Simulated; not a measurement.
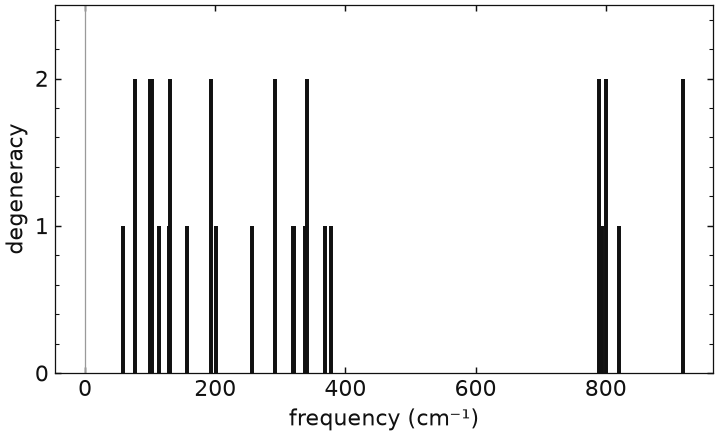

The figure shows the zone-centre optical phonon frequencies (the three acoustic modes are left out).

Method: harmonic phonon frequencies at the zone centre with atoms at rest in the given cell, without the long-range term of polar modes, the three translations left out, imaginary frequencies are negative; plane waves with PAW datasets, Γ-centred k mesh. Level: PBEsol, no spin polarisation.

> For which of these solids was it computed?
A. BaWO₄, I4_1/a (No. 88), 16.4 Å³/atom
B. GaS, P6_3/mmc (No. 194), 22.1 Å³/atom
C. Os, P6_3/mmc (No. 194), 13.9 Å³/atom

A, BaWO₄: modes from 58.8 to 919.4 cm⁻¹. The others give: GaS, modes from 13.8 to 358.7 cm⁻¹; Os, modes from 167.9 to 221.2 cm⁻¹.

For GaS, limits of the calculation: response not fully shown to be converged on the k mesh.

For Os, limits of the calculation: metal sensitive to the k mesh.

Timing: 3 timed runs behind this (PBEsol phonon) took 70 s to 20 min of wall time each, on 1 to 4 threads of Arm Neoverse V1. The hosts were shared, and the program was a development build.
